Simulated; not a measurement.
System: Al7Ga8N16 (cell charge −3, with a compensating background) (cell with a defect).

Input

```
crystal:
  lattice:
    - [0.0, -6.3365469518, 4.4631407588]
    - [0.0, 6.3365469518, 4.4631407588]
    - [-6.3365469518, 0.0, -4.4631407588]
  atoms:
    - { symbol: Al, position: [0.2528898624, 0.5016881228, 0.2501613256] }
    - { symbol: Al, position: [0.7514281654, 0.0029433203, 0.2499753879] }
    - { symbol: Al, position: [0.9997245305, 0.749893194, 0.2500809811] }
    - { symbol: Al, position: [0.7466471379, 0.496830473, 0.7487340537] }
    - { symbol: Al, position: [0.9997554172, 0.2499300729, 0.7500724479] }
    - { symbol: Al, position: [0.4997093574, 0.7498728908, 0.7500698942] }
    - { symbol: Al, position: [0.2480076178, -0.0018474002, 0.7514128808] }
    - { symbol: Ga, position: [0.7478636919, 0.2487822428, 0.0050997859] }
    - { symbol: Ga, position: [0.4987308239, 0.4980000672, 0.0053474973] }
    - { symbol: Ga, position: [0.0068430183, 0.0018014841, 0.000949848] }
    - { symbol: Ga, position: [0.2516005267, 0.7568670067, 0.0008596585] }
    - { symbol: Ga, position: [-0.0074769027, 0.4935658983, 0.4947484018] }
    - { symbol: Ga, position: [0.2559156096, 0.2509867028, 0.499280748] }
    - { symbol: Ga, position: [0.7436069092, 0.7429950494, 0.4950386641] }
    - { symbol: Ga, position: [0.5007484066, 0.0061215164, 0.4991813633] }
    - { symbol: "N", position: [0.7696348444, 0.2421696311, 0.2499848428], spin: 0.5 }
    - { symbol: "N", position: [0.4920877978, 0.5199445298, 0.2501449177], spin: 0.5 }
    - { symbol: "N", position: [0.9957869397, 0.9915784238, 0.2500958899] }
    - { symbol: "N", position: [0.241371675, 0.7459353341, 0.2500406427] }
    - { symbol: "N", position: [0.9928809848, 0.4911688445, 0.7501131506] }
    - { symbol: "N", position: [0.2409622962, 0.243011085, 0.7500402031] }
    - { symbol: "N", position: [0.740947412, 0.7430481116, 0.7500482075] }
    - { symbol: "N", position: [0.4929124898, 0.9911397697, 0.7500989103] }
    - { symbol: "N", position: [0.5074028131, 0.2575932455, 0.5277663516], spin: 0.5 }
    - { symbol: "N", position: [0.2585021808, 0.5086898169, 0.5020208188] }
    - { symbol: "N", position: [0.7584798391, 0.0086271941, 0.5019544945] }
    - { symbol: "N", position: [0.0036367808, 0.753875557, 0.4957029415] }
    - { symbol: "N", position: [0.7580788204, 0.5081766425, 1.0044611407] }
    - { symbol: "N", position: [0.0065510643, 0.2567540297, 0.9981818834] }
    - { symbol: "N", position: [0.5065833325, 0.7567272643, 0.9981369508] }
    - { symbol: "N", position: [0.2297431605, -0.020111755, 0.9723900981], spin: 0.5 }
  host:
    lattice:
      - [3.1682734759, 0.0, 0.0]
      - [0.0, 3.1682734759, 0.0]
      - [0.0, 0.0, 4.4631407588]
    atoms:
      - { symbol: Al, position: [0.5, 0.5, 0.5] }
      - { symbol: Ga, position: [0.0, 0.0, 0.0] }
      - { symbol: "N", position: [0.5, 0.0, 0.7382749162] }
      - { symbol: "N", position: [0.0, 0.5, 0.2617250838] }
total_charge: -3
basis:
  ecutwfc: 420
  xc_grid: 2
kpoints:
  mp_grid: { grid: [2, 2, 2], shift: [0.5, 0.5, 0.5] }
hamiltonian:
  xc: pbe
scf:
  occupations: { method: gaussian, width: 0.01 }
output:
  forces: true
  stress: false
  eigenvalues: true
  populations: true
  charged_corrections:
    defect_position: [0.5, 0.25, 0.25]
    epsilon: [[9.6244, 0.0, 0.0], [0.0, 9.6244, 0.0], [0.0, 0.0, 9.6691]]
  write_density: true
  write_potential: true
  elf: true
  volumetric_format: npy
magnetization:
  spin_polarized: true
relax:
  adjacent_minimum: "off"
  f_tol: 0.025
  max_steps: 45
```

Launched as:

```sh
dft run input.yaml --threads 4 --pin off --max-ram 10240MiB --backend cpu --events-out ev --progress --plain --runs-dir out
```

The program warned that a starting moment wasn't kept; spin-polarised, but the moments vanished.

Level of theory: DFT PBE, scalar-relativistic, plane waves, PAW.

**What can the converged valence pseudo-density and electron localisation function tell about the bonding?**

Al–N (1.88 Å): ρ at the midpoint is about 0.71 e/Å³; the ELF peaks at about 0.90 between the atoms (a shared but strongly polarised pair).
Ga–N (1.99 Å): ρ at the midpoint is about 0.69 e/Å³; the ELF peaks at about 0.85 in the valence shell of N, 0.7 Å from its nucleus, and is about 0.45 at the midpoint.

**Metal or insulator at this level of theory?**

It is gapped, with a Kohn–Sham gap of 3.1 eV at the computed k-points, an upper bound to the gap of this method.

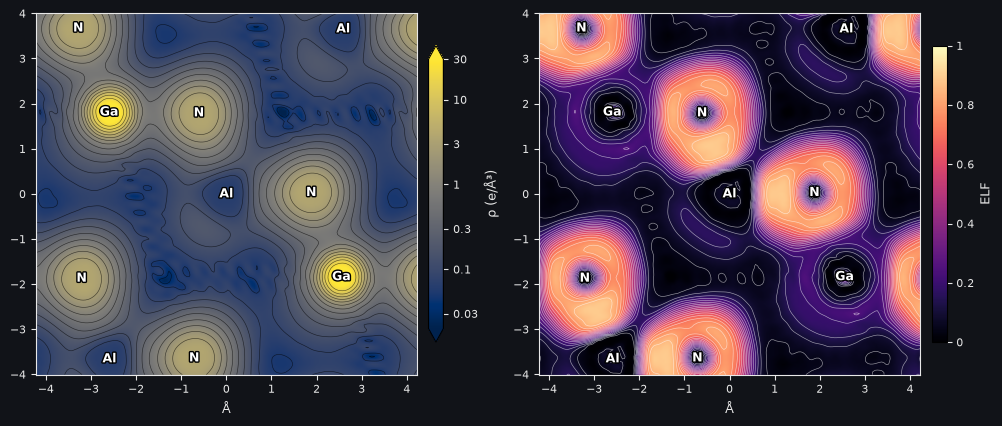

Computed valence pseudo-density and electron localisation function on the (010) plane of the calculation cell, in this order. 

The density is the valence pseudo-density of a PAW calculation; it isn't the true density close to the nuclei.

Cost: the PBE relaxation behind this (31 atoms in its input) took 80 s (wall time) on 4 threads of Intel Xeon at 2.5 GHz (Skylake/Cascade Lake), with a peak memory of 1.3 GiB. The machine was shared, and the program was a development build.
